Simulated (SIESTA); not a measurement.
System: BaTiO₃ (space group P4mm).

Calculation (SIESTA 5.4.2): DFT in numerical atomic orbitals with pseudopotentials, no spin polarisation; energies at scaled volumes of the given cell, shape and fractions fixed, counted from the fit's minimum, third-order Birch-Murnaghan fit. All runs: no spin polarisation.

```json
{"setting": "k mesh", "value": "5×5×5"}
{"setting": "occupations", "value": "Fermi–Dirac"}
{"setting": "smearing width", "value": "0.05 eV"}
{"setting": "potentials", "value": "PseudoDojo 0.4 standard, converted to PSML, two zetas on semicore shells"}
```

Predict the pressure against volume, with one curve for each functional. The cases: PBEsol; LDA.

The fitted equilibrium volumes, smallest first, are LDA 12.408, PBEsol 12.733 Å³/atom. The fitted bulk moduli, smallest first, are PBEsol 178.0, LDA 193.8 GPa. For PBEsol, the pressure falls from 10.52 GPa at volume 12.08 Å³/atom to −10.32 GPa at 13.63 Å³/atom, and changes sign near 12.74 Å³/atom. For LDA, the pressure falls from 5.40 GPa at volume 12.08 Å³/atom to −14.60 GPa at 13.63 Å³/atom, and changes sign near 12.41 Å³/atom.

PBEsol:
| volume (Å³/atom) | pressure (GPa) |
| --- | --- |
| 12.08 | 10.52 |
| 12.34 | 6.00 |
| 12.60 | 1.94 |
| 12.86 | −1.68 |
| 13.11 | −4.88 |
| 13.37 | −7.76 |
| 13.63 | −10.32 |

LDA:
| volume (Å³/atom) | pressure (GPa) |
| --- | --- |
| 12.08 | 5.40 |
| 12.34 | 1.07 |
| 12.60 | −2.85 |
| 12.86 | −6.33 |
| 13.11 | −9.43 |
| 13.37 | −12.16 |
| 13.63 | −14.60 |

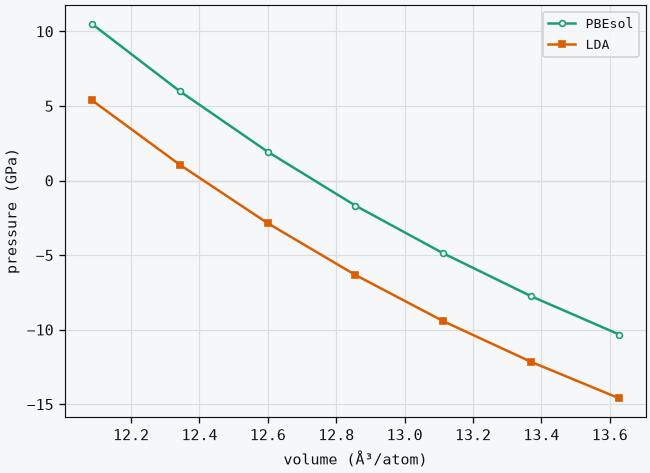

Note: mulliken charges mean little with such far-reaching orbitals; the atomic fractions, and in a volume scan the shape, are frozen while scaling, which makes layered, chain and framework solids too stiff.

Wall time of the runs with 5 atoms in the input: PBEsol single point (7 runs), 99 s to 2.1 min each; LDA single point (7 runs), 4.3 to 5.4 min each; PBEsol equation of state, 13 min; LDA equation of state, 34 min. They ran on one thread of Arm Neoverse V1 or Intel Xeon at 2.5 GHz (Skylake/Cascade Lake). Each time covers all that its run computed. The hosts were shared, so the times are rough.
